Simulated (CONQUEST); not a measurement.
## A series of single points on BaC2

System: BaC2 (I4/mmm, 6 atoms in the cell).
Method: Kohn-Sham DFT of a periodic cell, PBEsol, PseudoDojo NC PBEsol, no spin polarisation (CONQUEST 1.3).

The 7 runs differ only in the geometry, by an even scaling of the cell at fixed fractional positions. The structure derives from a Materials Project entry.

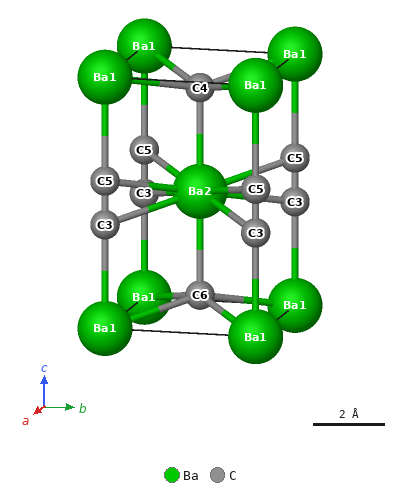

Figure 1. The structure of run 4 (ball-and-stick view of the cell of the calculation, seen slightly off an axis; atoms are numbered from 1 in the order of the input). An atom can appear more than once, as a periodic image.

### Input of run 4
```
IO.Title BaC2
IO.Coordinates coords.dat
IO.FractionalAtomicCoords T
IO.Iprint 2
IO.Iprint_init 1
General.NumberOfSpecies 2
General.PseudopotentialType hamann
AtomMove.TypeOfRun static
AtomMove.FullStress T
Grid.PointsAlongX 48
Grid.PointsAlongY 48
Grid.PointsAlongZ 72
DM.SolutionMethod diagon
Diag.MPMesh T
Diag.GammaCentred T
Diag.MPMeshX 6
Diag.MPMeshY 6
Diag.MPMeshZ 4
Diag.kT 0.00183747
minE.SCTolerance 1e-6
SC.MaxIters 100
IO.AtomChargeOutput T
%block ChemicalSpeciesLabel
1 137.330 Ba
2 12.010 C
%endblock
```

Command:
```bash
OMP_NUM_THREADS=1 Conquest
```

Lattice vectors (Å) and fractional positions of run 4:
```
   4.407042    0.000000    0.000000
   0.000000    4.407042    0.000000
   0.000000    0.000000    7.268986
Ba  0.000000  0.000000  0.000000
Ba  0.500000  0.500000  0.500000
C   0.000000  0.000000  0.412992
C   0.500000  0.500000  0.912992
C   0.000000  0.000000  0.587008
C   0.500000  0.500000  0.087008
```

Run 3 has the same physical settings and fractional positions; its lattice vectors (Å) are:
```
   4.377464    0.000000    0.000000
   0.000000    4.377464    0.000000
   0.000000    0.000000    7.220199
```

### Results, with one run withheld

| run | volume per atom (Å³) | free energy per atom, from the lowest run given (meV) | pressure (GPa) | gap on the mesh (eV) |
| --- | --- | --- | --- | --- |
| 1 | 22.118 | 22.71 | 5.18 | 1.29 |
| 2 | 22.589 | 10.39 | 3.28 | 1.35 |
| 3 | 23.059 | ? | ? | ? |
| 4 | 23.530 | 0.00 | 0.39 | 1.46 |
| 5 | 24.000 | 0.85 | −0.93 | 1.50 |
| 6 | 24.471 | 5.30 | −2.14 | 1.54 |
| 7 | 24.942 | 13.30 | −3.28 | 1.57 |

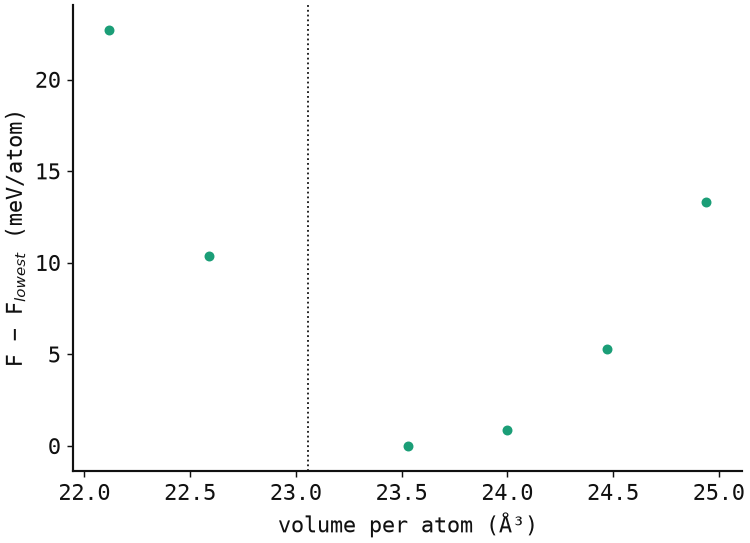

Figure 2. Free energy per atom of the runs given; the dotted line marks run 3.

What should run 3 give?

A cubic polynomial in V^(−2/3) (the Birch–Murnaghan form), fitted to the 6 runs given, misses them by at most 0.08 meV per atom. With x = V^(−2/3) − 0.12163 Å⁻², it reads F = −0.14608 + 402.75 x + 7.493e+05 x² − 1.3693e+06 x³ (meV per atom). At run 3 it gives 3.02 meV per atom, and the run itself gives 3.06. The slope of the fit gives a pressure −dF/dV of 1.77 GPa there, and the run prints 1.75 GPa. The fit has its minimum at 23.653 Å³ per atom, where V d²F/dV² gives 66.5 GPa. Cell shape and fractional positions are held, so this is the stiffness under even scaling; the relaxed bulk modulus wasn't computed. The gap on the mesh goes, without turning, from 1.29 eV in run 1 to 1.57 eV in run 7; run 3 has 1.41 eV. These are gaps of this functional on this mesh, which can miss the band edges; they aren't the measured gap.

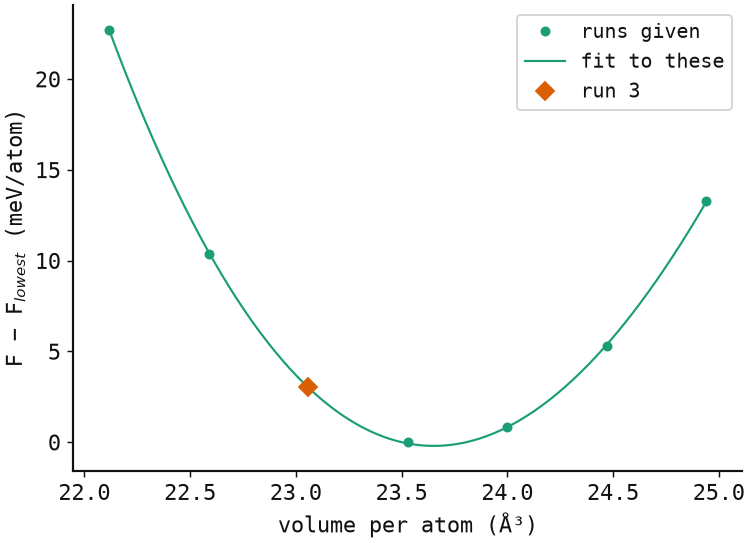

Figure 3. The fit and the withheld run.

### Some lines of the output (run 3)
```
[...]
      Using Fermi-Dirac smearing
          DFT Total Energy                 :       -79.885263515259680 Ha
          DFT Total Energy                 :       -80.103570415402743 Ha
          DFT Total Energy                 :       -80.116350629405076 Ha
          DFT Total Energy                 :       -80.116571693918644 Ha
          DFT Total Energy                 :       -80.116705190282246 Ha
          DFT Total Energy                 :       -80.116722378140224 Ha
          DFT Total Energy                 :       -80.116722527132538 Ha
      |* DFT total energy        =       -80.116722527132538 Ha
    force: Average pressure:      1.74858204 GPa
```

Notes: With a small basis of atomic orbitals these values can differ much from converged plane-wave results.

Run times: 7 timed runs behind this (PBEsol equation of state) took 2.8 to 3.6 min of wall time each (median 3.3 min), on one thread of Intel Xeon Platinum 8488C (Sapphire Rapids). The hosts were shared with other jobs, which can slow a run.
